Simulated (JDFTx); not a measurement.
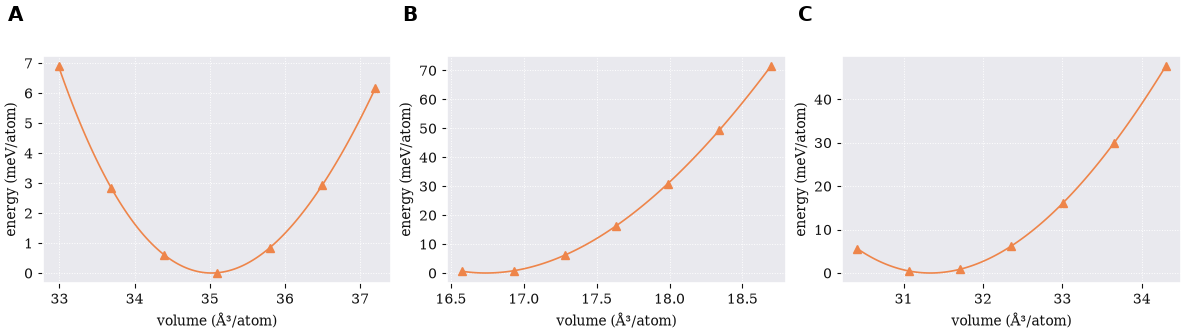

Each panel shows the energy against volume for one of these solids: HfTe₂, P-3m1 (No. 164); RbCl, Fm-3m (No. 225); Ti, P6_3/mmc (No. 194).

Computed with JDFTx 1.7.0 (patched build): plane-wave DFT, no spin polarisation; energies at scaled volumes of the given cell, shape and fractions fixed, counted from the fit's minimum, third-order Birch-Murnaghan fit. Level: PBEsol.

Question: Which panel belongs to which solid?

Answer: A is RbCl (energy from 0.01 meV/atom to 6.89 meV/atom, V0 35.02 Å³/atom, B0 16.5 GPa); B is Ti (energy from 0.59 meV/atom to 71.39 meV/atom, V0 16.74 Å³/atom, B0 118 GPa); C is HfTe₂ (energy from 0.49 meV/atom to 47.58 meV/atom, V0 31.34 Å³/atom, B0 63.4 GPa).

For HfTe₂, limits of the calculation: the atomic fractions, and in a volume scan the shape, are frozen while scaling, which makes layered, chain and framework solids too stiff.

For Ti, limits of the calculation: the atomic fractions, and in a volume scan the shape, are frozen while scaling, which makes layered, chain and framework solids too stiff.
